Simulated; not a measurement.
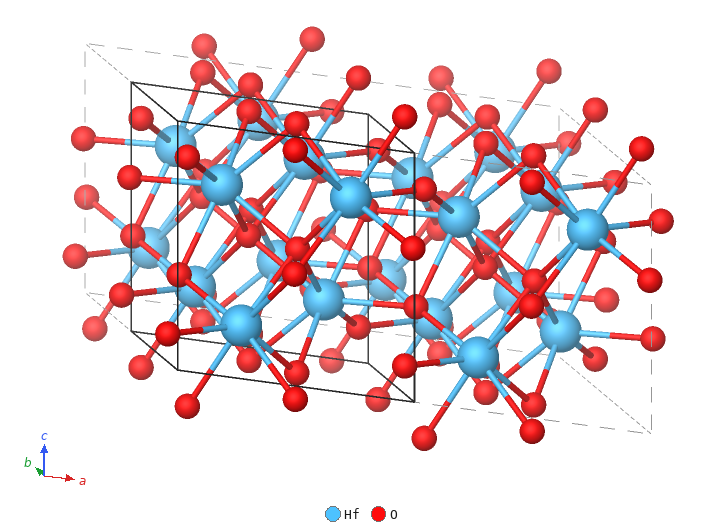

The image is a ball-and-stick drawing of a crystal, viewed slightly off an axis. Solid lines give the conventional unit cell, repeated here 2×2×1 times. Some atoms of the next cells are drawn as well.

The stoichiometry is HfO2. The symmetry is that of P2_1/c (No. 14), on a primitive monoclinic lattice. It has 12 atoms to the cell (4 Hf, 8 O). Each Hf is bonded to seven O. O takes two kinds of site: 4e with four Hf; 4e with three Hf. Not all metal-metal contacts are counted. The bonds build a three-dimensional framework.

It goes back to a structure as deposited in the Crystallography Open Database. The atoms were relaxed in a fixed cell with the program, DFT, PBE, plane-wave PAW, scalar-relativistic.

At this level of theory the cell isn't at rest (compressed, at 5 GPa), so its distances can differ from those at equilibrium, the more so the softer the solid.

Run time: the run behind this (12 atoms in its input) took 86 s of wall time on one thread of Intel Xeon Platinum 8375C (Ice Lake). The host was shared, and the program was a development build.
